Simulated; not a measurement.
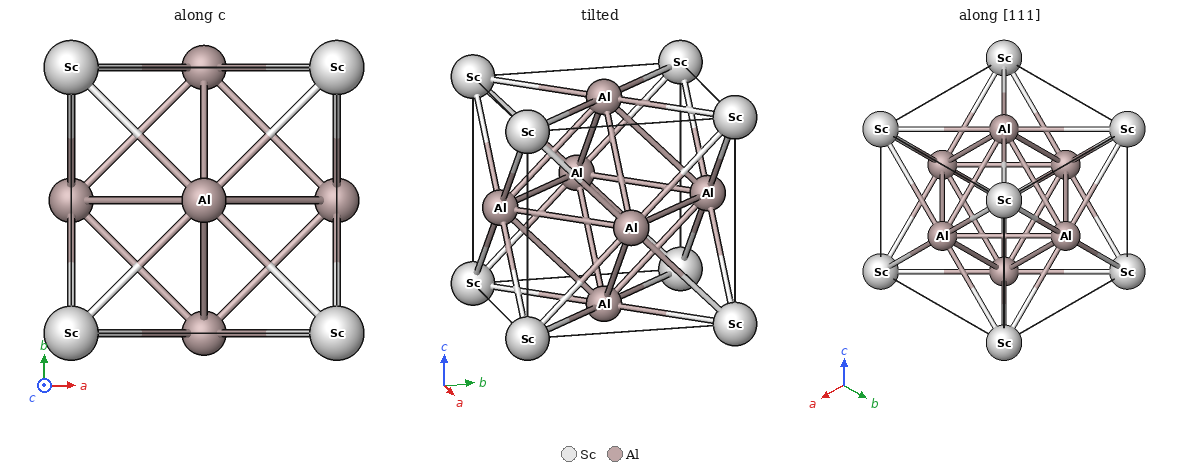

Drawn in the ball-and-stick manner and seen along the c axis, slightly off an axis and along [111]. The frame is the conventional unit cell; atoms at its boundary are shown with their periodic copies.

Cell dimensions are a = 4.132 Å, b = 4.132 Å, c = 4.132 Å, α = 90.00°, β = 90.00°, γ = 90.00°.

Question: Which compound is drawn?

Answer: ScAl$_{3}$. The cell holds 1 Sc, 3 Al, counting shared atoms by their share.

Question: What is the Hermann-Mauguin symbol of the space group?

Answer: Pm-3m (No. 221), with Sc on 1a and Al on 3c.

Question: Name the structure type.

Answer: Cu₃Au (L1₂) type.

Starting structure: a structure listed in the Materials Project. It was relaxed with DFT r2SCAN, scalar-relativistic, plane waves, PAW under a constraint or pressure on the cell, so some stress remains.

Time and hardware: the run behind this (4 atoms in its input) needed 32 s on one thread of Intel Xeon Platinum 8259CL (Skylake/Cascade Lake), with a peak memory of 0.6 GiB. The host was shared with other jobs. The program was a development build.
